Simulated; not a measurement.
TaN: single-point calculation

- system: TaN (P6₃/mmc, 4 atoms in the cell)
- method: DFT PBEsol, scalar-relativistic, plane waves, PAW, spin-polarised

The structure derives from an entry of the Crystallography Open Database.

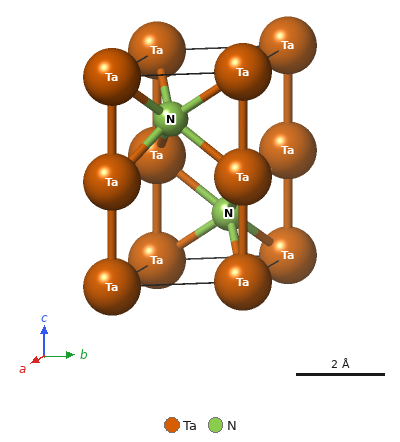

*The structure (ball-and-stick view of the cell of the calculation, seen slightly off an axis).*

Near neighbours in the crystal (not all of them lie inside the picture): Ta has 6 N at 2.15 Å and 2 Ta at 2.46 Å; N has 6 Ta at 2.15 Å.

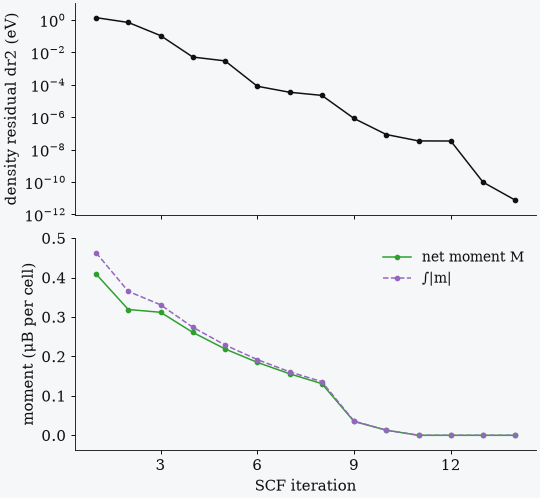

*Convergence of the self-consistent field: density residual dr2 and magnetic moment against the SCF iteration.*

The residual falls at every step. The net moment goes from 0.4 to 0.0 μB per cell, and ∫|m| falls to zero.

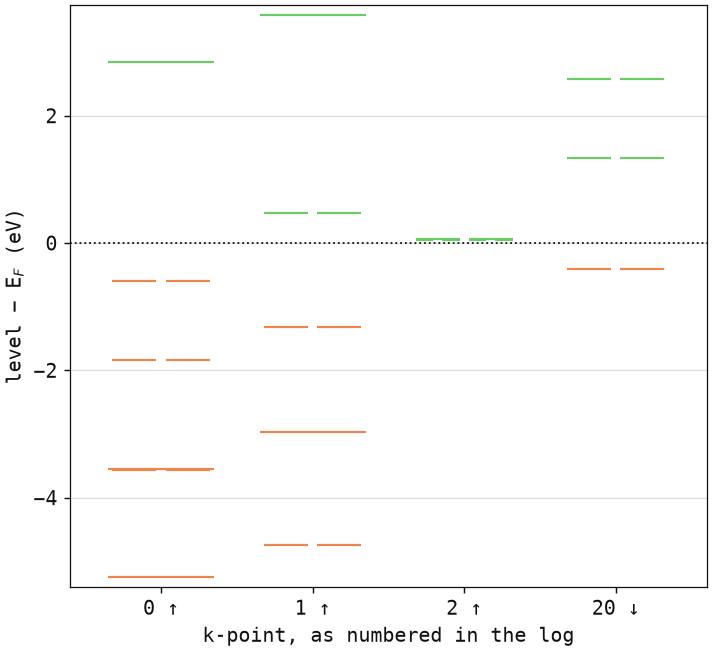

*Kohn–Sham levels near the Fermi level (dotted) at the few k-points that the log prints; levels within 0.02 eV of each other stand side by side.*

The system is metallic on the full mesh.

The input that produced these results follows, with the program's output.

Input
```yaml
crystal:
  lattice:
    - [3.0480019786, 0.0, 0.0]
    - [-1.5240009893, 2.6396471442, 0.0]
    - [0.0, 0.0, 4.918]
  atoms:
    - { symbol: Ta, position: [0.0, 0.0, 0.0], spin: 1.0 }
    - { symbol: Ta, position: [0.0, 0.0, 0.5], spin: 1.0 }
    - { symbol: "N", position: [0.3333333333, 0.6666666667, 0.25] }
    - { symbol: "N", position: [0.6666666667, 0.3333333333, 0.75] }
basis:
  ecutwfc: 420
kpoints:
  mp_grid: { grid: [6, 6, 4] }
hamiltonian:
  xc: pbesol
scf:
  occupations: { method: gaussian, width: 0.1 }
  lower_state_search: "off"
output:
  forces: true
  stress: true
  eigenvalues: true
  populations: true
magnetization:
  spin_polarized: true
```

Launch command:
```bash
dft run input.yaml --threads 2 --pin off --max-ram 5120MiB --backend cpu --events-out ev --progress --plain --runs-dir out
```

What the program printed
```
Engine: dft, x86_64-unknown-linux-gnu
Pseudopotentials: kind: paw
Pseudopotential: Ta, paw, valence charge 13, recommended cutoff 420 eV (normal), Ta.paw
Pseudopotential: N, paw, valence charge 5, recommended cutoff 420 eV (normal), N.paw
Functional definition: PBEsol
  exchange = pbesol_x
  correlation = pbesol_c
Crystal: 4 atoms, lattice volume = 39.569 Å³
Basis set: ecut = 420 eV, 785 PW (Γ), exchange–correlation on 48×48×72 points (8 copies of the dense FFT grid, shifted against one another)
Bands: 23, of which v1, the nominal top of the filled ones, is band 18 counted from 1 (17 counted from 0)
Symmetry: 24 space group operations
Space group: P63/mmc (ITA 194), of the structure as read, at distance tolerance 3.4e-5 Å
Magnetic group: BNS 194.263 (UNI 1493), of the structure as read, at distance tolerance 3.4e-5 Å
k-points: 21 of 144
Non-local potential: Ta, projectors of the file, l = 0: 3, l = 1: 2, l = 2: 2, l = 3: 1
Non-local potential: N, projectors of the file, l = 0: 2, l = 1: 2, l = 2: 1
PAW form: soft (Blöchl's): semilocal exchange-correlation on the pseudo side does not see the compensation charge
PAW frozen core: Ta, regenerated for the run's functional, and the local potential with it (the file was generated under x = pbe(κ = 0.804, μ = 0.2195149727645171), c = pbe(β = 0.06672455060314922))
PAW frozen core: N, regenerated for the run's functional, and the local potential with it (the file was generated under x = pbe(κ = 0.804, μ = 0.2195149727645171), c = pbe(β = 0.06672455060314922))
PAW one-centre angular grid: Ta, 590 points (default); XC on 64 Gauss nodes
PAW one-centre angular grid: N, 110 points (default); XC on 64 Gauss nodes
Initial density: superposition of atomic densities (chi_scale 0.1, normalization cell, long waves kept (reshape's long-wave potential 0.00 eV rms))
Starting moments: Σ|m| = 2 μB on 2 of 4 sites
Initial wavefunctions: pseudopotential atomic-orbital guess
Functional: x = pbesol(κ = 0.804, μ = 0.12345679012345678), c = pbesol(β = 0.046)
SCF iter   1: F=—  HF=-20372.092808 eV  |F-HF|=—  |Δ(HF+E_count)|=         —  Δρ=5.33e-2 (↑4.62e-2 ↓5.33e-2)  dr2=1.36e0  dr2_m=5.65e-1  M=0.409 μB ∫|m|=0.463 μB  β_m=0.30  ethr=3.10e-3  ⟨swp⟩=5.6  Hψ=4419  notcnv=0
preconditioner: auto → Kerker (q_TF=auto, 2.686 Å⁻¹)  [metal: Δε(μ)=0.028 eV  Ē_g=10.745 eV  σ=0.100 eV  W_gap=0.16  n_scr=10 (ndim 8)  ℏωp=26.4 eV  f_vac=0.000  D(μ)=3.13/eV (n_scr^D=34)]
spin=Collinear: Kerker preconditioning applied to the charge; magnetization (m = ρ↑ − ρ↓) channel mixes plain (no charge-response kernel on spin).
SCF iter   2: F=—  HF=-20372.042438 eV  |F-HF|=—  |Δ(HF+E_count)|=   5.04e-2  Δρ=3.96e-2 (↑3.31e-2 ↓3.96e-2)  dr2=6.86e-1  dr2_m=3.04e-1  M=0.319 μB ∫|m|=0.365 μB  β_m=0.30  ethr=3.10e-3  ⟨swp⟩=1.1  Hψ=1305  notcnv=0
SCF iter   3: F=—  HF=-20371.958376 eV  |F-HF|=—  |Δ(HF+E_count)|=   8.41e-2  Δρ=2.49e-2 (↑1.97e-2 ↓2.49e-2)  dr2=1.06e-1  dr2_m=1.53e-1  M=0.312 μB ∫|m|=0.331 μB  β_m=0.30  ethr=1.91e-3  ⟨swp⟩=2.1  Hψ=1475  notcnv=0  defer=10
SCF iter   4: F=—  HF=-20371.953458 eV  |F-HF|=—  |Δ(HF+E_count)|=   4.92e-3  Δρ=1.54e-2 (↑1.52e-2 ↓1.54e-2)  dr2=5.04e-3  dr2_m=8.32e-2  M=0.261 μB ∫|m|=0.274 μB  β_m=0.30  ethr=2.94e-4  ⟨swp⟩=2.6  Hψ=1841  notcnv=0  defer=24
SCF iter   5: F=—  HF=-20371.969114 eV  |F-HF|=—  |Δ(HF+E_count)|=   1.57e-2  Δρ=1.14e-2 (↑1.14e-2 ↓1.14e-2)  dr2=2.93e-3  dr2_m=4.59e-2  M=0.219 μB ∫|m|=0.229 μB  β_m=0.30  ethr=1.40e-5  ⟨swp⟩=1.3  Hψ=1248  notcnv=0  defer=25
SCF iter   6: F=—  HF=-20371.978809 eV  |F-HF|=—  |Δ(HF+E_count)|=   9.70e-3  Δρ=8.41e-3 (↑8.38e-3 ↓8.41e-3)  dr2=7.97e-5  dr2_m=2.55e-2  M=0.185 μB ∫|m|=0.192 μB  β_m=0.30  ethr=8.13e-6  ⟨swp⟩=2.6  Hψ=1607  notcnv=0  defer=25
SCF iter   7: F=—  HF=-20371.984138 eV  |F-HF|=—  |Δ(HF+E_count)|=   5.33e-3  Δρ=6.33e-3 (↑6.33e-3 ↓6.30e-3)  dr2=3.40e-5  dr2_m=1.45e-2  M=0.156 μB ∫|m|=0.161 μB  β_m=0.30  ethr=2.21e-7  ⟨swp⟩=2.4  Hψ=1626  notcnv=0  defer=25
Mixer restart at iter 7: flushing history
spin-set hold released at iteration 7 (site moments contracting): the magnetisation degrees of freedom join the quasi-Newton model from the next iteration; the mixer history was flushed
SCF iter   8: F=—  HF=-20371.987366 eV  |F-HF|=—  |Δ(HF+E_count)|=   3.23e-3  Δρ=4.81e-3 (↑4.81e-3 ↓4.79e-3)  dr2=2.18e-5  dr2_m=8.34e-3  M=0.131 μB ∫|m|=0.136 μB  β_m=0.65  ethr=9.44e-8  ⟨swp⟩=2.5  Hψ=1845  notcnv=0  defer=25
SCF iter   9: F=—  HF=-20371.992918 eV  |F-HF|=—  |Δ(HF+E_count)|=   5.55e-3  Δρ=6.13e-4 (↑6.13e-4 ↓6.09e-4)  dr2=8.21e-7  dr2_m=1.35e-4  M=0.035 μB ∫|m|=0.036 μB  β_m=0.82  ethr=6.06e-8  ⟨swp⟩=3.0  Hψ=2135  notcnv=0  defer=25
SCF iter  10: F=—  HF=-20371.993207 eV  |F-HF|=—  |Δ(HF+E_count)|=   2.89e-4  Δρ=2.19e-4 (↑2.19e-4 ↓2.17e-4)  dr2=8.41e-8  dr2_m=1.72e-5  M=0.013 μB ∫|m|=0.013 μB  β_m=0.91  ethr=2.28e-9  ⟨swp⟩=3.0  Hψ=2412  notcnv=0  defer=25
SCF iter  11: F=—  HF=-20371.993252 eV  |F-HF|=—  |Δ(HF+E_count)|=   4.47e-5  Δρ=1.23e-5 (↑1.23e-5 ↓8.45e-6)  dr2=3.39e-8  dr2_m=3.19e-8  M=0.000 μB ∫|m|=0.000 μB  β_m=0.96  ethr=2.34e-10  ⟨swp⟩=4.2  Hψ=2875  notcnv=0  defer=25
iter 12 did not close the SCF: its close was put off for a magnetic moment that had not settled (scf_convergence_deferred on its scf_iter line)
SCF iter  12: F=-20371.993252 eV  HF=-20371.993252 eV  |F-HF|=2.78e-8  |Δ(HF+E_count)|=   6.11e-8  Δρ=6.33e-6 (↑3.71e-6 ↓6.33e-6)  dr2=3.34e-8  dr2_m=1.55e-9  M=0.000 μB ∫|m|=0.000 μB  β_m=0.82  ethr=9.41e-11  ⟨swp⟩=4.9  Hψ=3976  notcnv=0
iter 13 did not close the SCF: its close was put off for a magnetic moment that had not settled (scf_convergence_deferred on its scf_iter line)
SCF iter  13: F=-20371.993252 eV  HF=-20371.993252 eV  |F-HF|=1.53e-10  |Δ(HF+E_count)|=   6.21e-9  Δρ=8.35e-7 (↑8.35e-7 ↓8.16e-7)  dr2=9.63e-11  dr2_m=2.26e-10  M=-0.000 μB ∫|m|=0.000 μB  β_m=0.91  ethr=9.28e-11  ⟨swp⟩=2.0  Hψ=2906  notcnv=0
SCF iter  14: F=-20371.993252 eV  HF=-20371.993252 eV  |F-HF|=3.64e-12  |Δ(HF+E_count)|=  2.33e-10  Δρ=1.63e-7 (↑1.63e-7 ↓1.39e-7)  dr2=7.48e-12  dr2_m=6.57e-12  M=-0.000 μB ∫|m|=0.000 μB  ethr=1.00e-12  ⟨swp⟩=1.0  Hψ=2585  notcnv=0
WARN: the starting moments were not kept: the SCF closed with an absolute magnetisation of 4.1e-6 μB, where they sum to 2 μB in size (2 sites). That is at most 0.1 of that sum. Measured as dr2_m measures the in/out step, that magnetisation stands 1.6e-12 eV from none, at or under the dr2_threshold of 1.0e-7 eV: it is no larger than a step whose dr2_m would equal this threshold. The system may hold no moment; this SCF shows only that its start led to no more than that. To try another start: raise the starting moments (crystal.atoms[].spin, magnetization.per_species, magnetization.initial_magnetization, or on a non-collinear deck that types none of these the spinor_matrix: blocks that start its atoms; where the total moment is fixed, keep their sum and leave initial_magnetization as it is; typed ones take the place of any that the run laid by itself, positive ones on a crystal's lanthanoids without a Hubbard term where scf.initial_density.shell_occupations: [] is typed) or, if the notice of its spin-set hold's release reads "site moments contracting" or "site moments show no strong build", lengthen the hold (scf.mixing.spin_hold: { on: { confirm: 4 } }). Each may lead to a state that holds a moment. A second SCF, from the converged charge density, with the starting moments and any scf.initial_density.shell_occupations laid on it anew, would have followed, and was not run: the deck does not ask for one (magnetization.retry_lost_moments is false, the default). To let it run, set magnetization.retry_lost_moments: true and run the deck again, where that key's refused combinations let it; where memory then withholds it, that run's warning says so.
SCF 1 converged in 14 iterations: F = -20371.993252 eV  dr2 = 7.48e-12
  greatest PAW one-centre occupation: 1.000 electrons in one spin orbital (limit 2), on the Ta atom at site 1 (counted from 0), in its partial waves of l = 0
SCF converged after 14 iterations
Magnetization: -0.0000 μB (18.0000 up, 18.0000 down)
Absolute magnetization: 0.0000 μB (∫|ρ↑−ρ↓|, with the PAW one-centre terms)
Spin contamination: 0.0000 ħ² per cell (⟨S²⟩ above its minimum at these occupations)
Per-site moments (μB) at R_I (Å): [(-5.311117191631924e-7, 0.8855254118781838), (-5.311117191667037e-7, 0.885525411878184), (4.6085333506962317e-7, 0.885525411878184), (4.608533350878183e-7, 0.8855254118781838)]
Free energy (F): -20371.993252 eV
Harris-Foulkes:  -20371.993252 eV  (|F-HF|=3.64e-12)
Internal energy: -20371.979288 eV  (E = F + TS)
E sigma→0 (E₀):  -20371.986270 eV
Entropy (-TS):   -0.013964 eV (-3.491 meV/atom)
Fermi energy:    22.733481 eV
--- Per-component energies (eV) ---
  E_band       = -38.289325
  E_kinetic    = 1019.948086
  E_local      = -1153.315117  (includes V_loc(G=0)·N_el)
  E_nonlocal   = 130.734531
  E_hartree    = 404.331629
  E_xc         = -561.174749
  E_vxc        = -570.299842  (∫ρ·V_xc dr)
  E_paw        = -16794.362684  (= ΣΔE_a)
  E_vpaw       = -274.020784  (= ΣTr[D̂ρ^β])
  E_aug_tail   = 0.000525  (compensation charges beyond the density's cutoff)
  E_ewald      = -3418.625000
  E_core_change = 0.483491  (= ΣΔE_core)
  E_smearing   = -0.013964  (= −TS)
  E_closure    = 0.000000  (closes the sum)
  Σ components = -20371.993252   (vs F -20371.993252, Δ=0.00e0)
--- Forces (eV/Å), atoms counted from 1 ---
  atom   1  Ta     0.00000000     0.00000000    -0.00000000
  atom   2  Ta     0.00000000    -0.00000000     0.00000000
  atom   3  N     -0.00000000    -0.00000000     0.00000000
  atom   4  N     -0.00000000     0.00000000     0.00000000
  max |Σ_I F_I| component: 1.11e-16 eV/Å
--- Stress (GPa, compression-positive) ---
       20.018185       0.000000       0.000000
       -0.000000      20.018185       0.000000
        0.000000       0.000000     104.976551
  P = ⅓ Tr σ = 48.3376 GPa (483.376 kbar)
--- Band table (eV; the first three rows and the last of 42) ---
  k-point 0 ↑: bands = ["-46.0276", "-45.7205", "-14.3426", "-12.4607", "-12.4607", "-12.0821", "-12.0821", "-11.2739", "3.8585", "7.2827", "12.6322", "14.8772", "14.8772", "17.4782", "19.1598", "19.1598", "19.1837", "20.8973", "20.8973", "22.1355", "22.1355", "25.5739", "27.0545"]
  k-point 1 ↑: bands = ["-45.9833", "-45.7662", "-13.9546", "-12.4074", "-12.4074", "-12.1397", "-12.1397", "-11.8010", "4.2953", "6.6086", "13.5434", "15.2755", "15.2755", "17.1699", "17.9909", "17.9909", "19.7578", "21.4207", "21.4207", "23.2013", "23.2013", "26.3172", "26.5282"]
  k-point 2 ↑: bands = ["-45.8755", "-45.8755", "-12.9451", "-12.9451", "-12.2756", "-12.2756", "-12.2756", "-12.2756", "5.3608", "5.3608", "15.4227", "15.4227", "16.3912", "16.3912", "16.3912", "16.3912", "22.7792", "22.7792", "22.7792", "22.7792", "22.8004", "22.8004", "27.4029"]
  k-point 20 ↓: bands = ["-45.8169", "-45.8169", "-12.8719", "-12.8719", "-12.8304", "-12.8304", "-12.7380", "-12.7380", "6.2137", "6.2137", "14.3879", "14.3879", "15.9137", "15.9137", "16.6387", "16.6387", "22.3285", "22.3285", "24.0759", "24.0759", "25.3100", "25.3100", "27.7809"]
--- Löwdin populations: 4 sites ---
  site symbol       q [e]    m [muB]
     0     Ta     12.2817    -0.0000
     1     Ta     12.2817    -0.0000
     2      N      5.6462     0.0000
     3      N      5.6462     0.0000
  spilling = 0.004009 (of n_electrons = 36.000000)
```

File populations.tsv
```
# site	symbol	l	j	q_up	q_dn
# orbitals = lowdin
# n_electrons = 36.000000
# spilling = 0.004009
0	Ta	0_5S	-	0.964178	0.964178
0	Ta	0_6S	-	0.246462	0.246462
0	Ta	1_5P	-	2.984594	2.984594
0	Ta	2_5D	-	1.945603	1.945605
1	Ta	0_5S	-	0.964178	0.964178
1	Ta	0_6S	-	0.246462	0.246462
1	Ta	1_5P	-	2.984594	2.984594
1	Ta	2_5D	-	1.945603	1.945605
2	N	0_2S	-	0.715566	0.715566
2	N	1_2P	-	2.107516	2.107516
3	N	0_2S	-	0.715566	0.715566
3	N	1_2P	-	2.107516	2.107516
```

Results in brief

| quantity | value |
| --- | --- |
| outcome | converged |
| space group (tolerance 0.01 Å) | P6₃/mmc (194) |
| electrons treated | 36 |
| free energy | −20371.9933 eV |
| Fermi energy | 22.733 eV |
| gap on the k-point mesh | none (metallic) |
| net moment of the cell | 0.00 μB |
| integrated absolute moment | 0.00 μB |
| pressure | 48.34 GPa |
| largest force (length of the vector) | under 0.001 eV/Å |
| hardware | 2 threads of Intel Xeon (Granite Rapids), 32 GiB of memory available, shared host |
| wall time | 1.5 s (CPU time 2.6 s) |
| peak memory | 0.37 GiB |

Remarks

Warnings of the run: starting moments were lost or changed. Spin–orbit coupling is left out, which matters for Ta.
